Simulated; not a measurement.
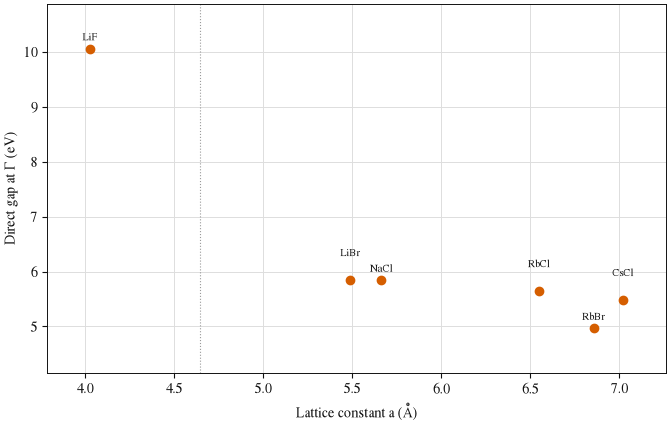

Direct gap at Γ, for seven rocksalt crystals against the lattice constant, each in its database cell. All by LAPW with r2SCAN, without spin-orbit coupling, no moments; potentials: all-electron LAPW.

| compound | a (Å) | k mesh | Γ (eV) |
| --- | --- | --- | --- |
| LiF | 4.028 | 10×10×10 | 10.06 |
| LiBr | 5.489 | 8×8×8 | 5.85 |
| NaCl | 5.663 | 8×8×8 | 5.84 |
| RbCl | 6.548 | 6×6×6 | 5.65 |
| RbBr | 6.855 | 6×6×6 | 4.97 |
| CsCl | 7.020 | 8×8×8 | 5.49 |

NaF (a = 4.647 Å, dotted line) is left out. Estimate its value at Γ.

Answer. A straight line through the other values at Γ gives 8.22 eV. The run gives 7.09 eV at Γ, so the line misses by 1.13 eV: a straight line in the lattice constant doesn't capture this level.

Does the value at Γ follow the lattice constant?

Answer. Loosely: it tends to fall by about 1.3 eV per Å (correlation −0.87). More than one element changes from compound to compound, so size isn't the only cause. The lowest value is 4.97 eV (RbBr) and the highest 10.06 eV (LiF).

LDA, GGA and most meta-GGA functionals understate gaps. Spin-orbit coupling is left out, which matters for Cs and Br. The usual form of CsCl is CsCl-type.

Cost: 7 timed runs behind this (inputs of 2 atoms) took 2.4 to 13 s of wall time each (median 6.9 s), on one thread of AMD EPYC 9R45 (Zen 5), where recorded. Some hosts were shared with other jobs. The program was a development build.
